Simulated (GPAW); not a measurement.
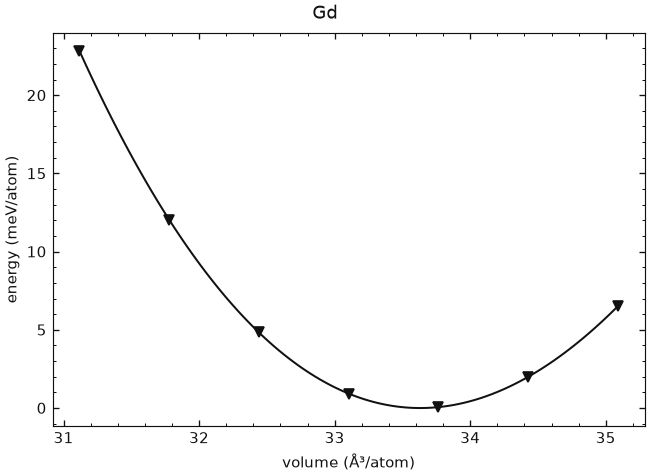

The plot gives the computed energy against volume for Gd, space group P6_3/mmc (No. 194).

Starting cell:
```xyz
2
Lattice="3.6360 0.0000 0.0000 -1.8180 3.1489 0.0000 0.0000 0.0000 5.7826" Properties=species:S:1:pos:R:3 pbc="T T T"
Gd    1.8180    1.0496    4.3369
Gd    0.0000    2.0992    1.4457
```

Method: PAW DFT in plane waves, on a grid or in atomic orbitals, collinear spins; energies at scaled volumes of the given cell, shape and fractions fixed, counted from the fit's minimum, third-order Birch-Murnaghan fit (GPAW 26.7.0). Level: PBE, collinear spin.

- k mesh: 8×8×5
- occupations: Fermi–Dirac
- smearing width: 0.05 eV
- potentials: GPAW PAW data sets (gpaw data 1.2.1)
- wave cutoff: 800 eV
- program settings: basis pw

From this curve and the settings, what does the calculation give for the pressure and cell moment at the same points?

The pressure falls from 2.98 GPa at volume 31.12 Å³/atom to −1.45 GPa at 35.09 Å³/atom, and changes sign near 33.56 Å³/atom. The cell moment rises from 15.22 μB at volume 31.12 Å³/atom to 15.29 μB at 35.09 Å³/atom.

```tsv
volume (Å³/atom)	pressure (GPa)	cell moment (μB)
31.12	2.98	15.22
31.78	2.09	15.24
32.44	1.26	15.25
33.10	0.49	15.26
33.77	-0.22	15.27
34.43	-0.86	15.28
35.09	-1.45	15.29
```

Keep in mind: compensation charges of f shells cut short; the atomic fractions, and in a volume scan the shape, are frozen while scaling, which makes layered, chain and framework solids too stiff.

Cost: the PBE equation of state behind this (2 atoms in its input) took 45 min (wall time) on one thread of Arm Neoverse V1. The host was shared, so the time is rough.
